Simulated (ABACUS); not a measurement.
# Energy of FeCo along an even scaling of the cell

System: FeCo (Pm-3m, 2 atoms in the cell).
Method: Kohn-Sham DFT of a periodic cell, PBE, PseudoDojo NC SR 0.4.1 PBE standard, spin-polarised (ABACUS 3.10.1).

The 7 runs differ only in the geometry, by an even scaling of the cell at fixed fractional positions. The structure derives from an entry of the Crystallography Open Database.

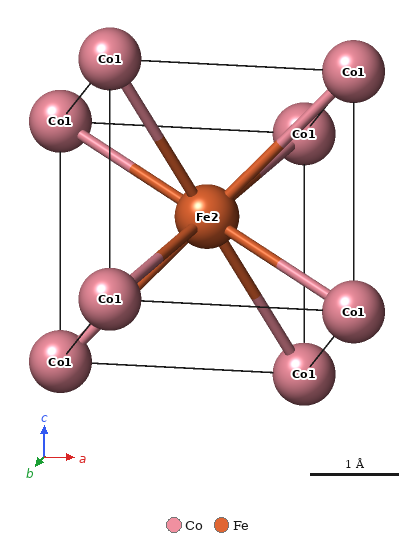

Figure 1. The structure of run 4 (ball-and-stick view of the cell of the calculation, seen at an oblique angle; atoms are numbered from 1 in the order of the input).

## The input of run 4
```
INPUT_PARAMETERS
suffix              FeCo
calculation         scf
basis_type          pw
pseudo_dir          ./
symmetry            1
dft_functional      pbe
ecutwfc             97
pseudo_rcut         10
nspin               2
nbands              24
ks_solver           dav
smearing_method     fd
smearing_sigma      0.00367493
scf_thr             1e-08
scf_nmax            100
mixing_type         broyden
mixing_beta         0.4
cal_force           1
cal_stress          1
kpar                4
```

## File STRU of run 4
```
ATOMIC_SPECIES
Co 58.9332 Co.upf
Fe 55.8450 Fe.upf

LATTICE_CONSTANT
1.8897261246

LATTICE_VECTORS
2.8570000000 0.0000000000 0.0000000000
0.0000000000 2.8570000000 0.0000000000
0.0000000000 0.0000000000 2.8570000000

ATOMIC_POSITIONS
Direct

Co
0.0
1
0.0000000000 0.0000000000 0.0000000000 1 1 1 mag 2

Fe
0.0
1
0.5000000000 0.5000000000 0.5000000000 1 1 1 mag 3
```

## File KPT of run 4
```
K_POINTS
0
Gamma
9 9 9 0 0 0
```

Command:
```bash
OMP_NUM_THREADS=1 mpirun -np 4 abacus > log
```

Run 2 differs from it as follows:
```diff
-2.8570000000 0.0000000000 0.0000000000
-0.0000000000 2.8570000000 0.0000000000
-0.0000000000 0.0000000000 2.8570000000
+2.8183871585 0.0000000000 0.0000000000
+0.0000000000 2.8183871585 0.0000000000
+0.0000000000 0.0000000000 2.8183871585
```

## Results, with one run withheld

```csv
run,volume per atom (Å³),"free energy per atom, from the lowest run given (meV)",pressure (GPa)
1,10.960,19.40,10.80
2,11.194,?,?
3,11.427,0.62,2.27
4,11.660,0.00,−1.46
5,11.893,4.55,−4.84
6,12.126,13.79,−7.88
7,12.360,27.22,−10.61
```

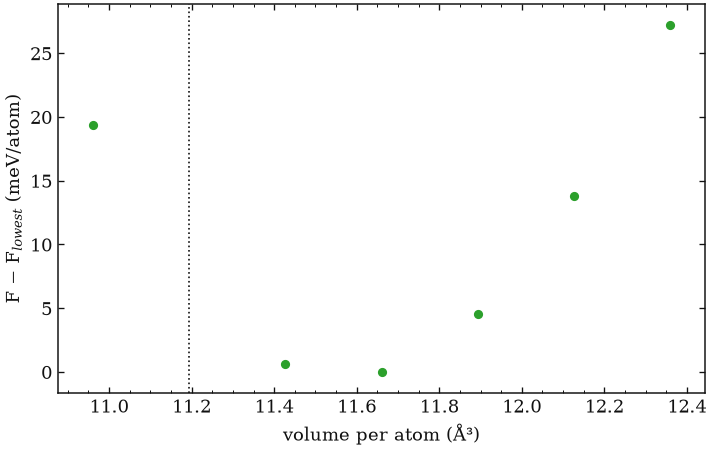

Figure 2. Free energy per atom of the runs given; the dotted line marks run 2.

Estimate the energy of run 2 from the others.

A cubic polynomial in V^(−2/3) (the Birch–Murnaghan form), fitted to the 6 runs given, misses them by at most 0.03 meV per atom. With x = V^(−2/3) − 0.19379 Å⁻², it reads F = 0.74994 − 1329 x + 3.8696e+05 x² − 97884 x³ (meV per atom). At run 2 it gives 6.84 meV per atom, and the run itself gives 6.91. The slope of the fit gives a pressure −dF/dV of 6.37 GPa there, and the run prints 6.33 GPa. The fit has its minimum at 11.568 Å³ per atom, where V d²F/dV² gives 182 GPa: the bulk modulus at this level, since symmetry fixes the shape and the positions.

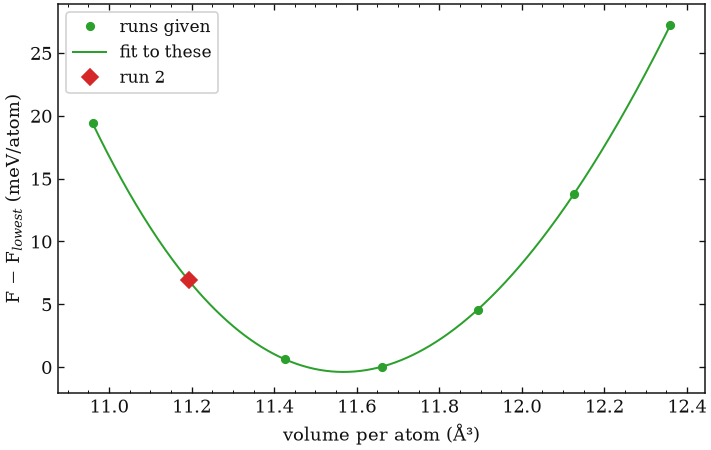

Figure 3. The fit and the withheld run.

## Some lines of the output (run 2)
```
[...]
 E_Fermi        1.4194097657         19.3120606109
 E_Fermi        1.4195610018         19.3141182832
 E_Fermi        1.4198735495         19.3183707131
 E_Fermi        1.4191650770         19.3087314497
 E_Fermi        1.4192832285         19.3103389839
 E_Fermi        1.4193461226         19.3111947019
 E_Fermi        1.4193203571         19.3108441433
 E_Fermi        1.4193088117         19.3106870604
 E_KS(sigma->0) -556.7642301594      -7575.1659727507
 E_Fermi        1.4193107625         19.3107136026
 final etot is -7575.1719924 eV
 EFERMI = 19.310713603 eV
 TOTAL-PRESSURE: 63.286004 KBAR
 !FINAL_ETOT_IS -7575.1719924254512080 eV
```

Timing: 7 timed runs behind this (PBE equation of state; inputs of 2 atoms) needed 15 to 20 s of wall time each (median 19 s), on 4 MPI ranks of Intel Xeon Platinum 8488C (Sapphire Rapids). The hosts were shared with other jobs, which can slow a run.
